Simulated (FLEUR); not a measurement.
Consider GeSe.

```
CELL_PARAMETERS angstrom
5.61691 0.00000 0.00000
0.00000 0.00000 -5.61691
-2.80845 2.80845 0.00000
ATOMIC_POSITIONS crystal
Se 0.00416 0.50000 0.01393
Se 0.50416 0.00000 0.01393
Ge 0.49642 0.50001 0.97588
Ge 0.99642 0.00001 0.97588
```

Space group Cm; a structure from a database of computed crystals, not necessarily the ambient phase; changed on purpose from its base cell (atoms moved at random by about 0.05 A).

All numbers below come from Kohn-Sham DFT of a periodic cell, PBE, all-electron in FLEUR MaX-R8.1 (later development tree).

What will maps of the electron density show?

Answer. Ge–Se (2.70 Å): ρ is about 0.34 e/Å³ halfway.
Ge–Se (2.75 Å): the density is about 0.32 e/Å³ at the midpoint.
Ge–Se (2.87 Å): the density is about 0.25 e/Å³ at the midpoint.
Ge–Se (2.92 Å): the density is about 0.23 e/Å³ at the midpoint.

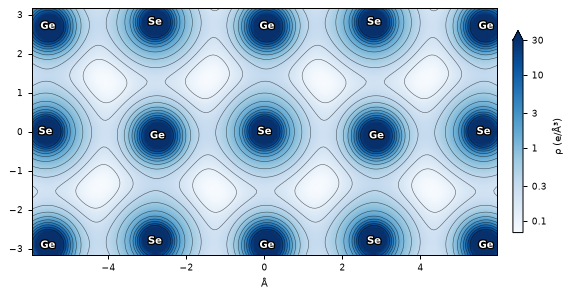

Computed electron density on the (010) plane of the conventional cell. 

The calculation treats all electrons.

Run time: the PBE single point behind this (2 atoms in its input) took 13 min of wall time on one thread of Arm Neoverse V2. The command was `inpgen -f crystal.txt -profile fastHighL; fleur_MPI`. The host was shared with other jobs.
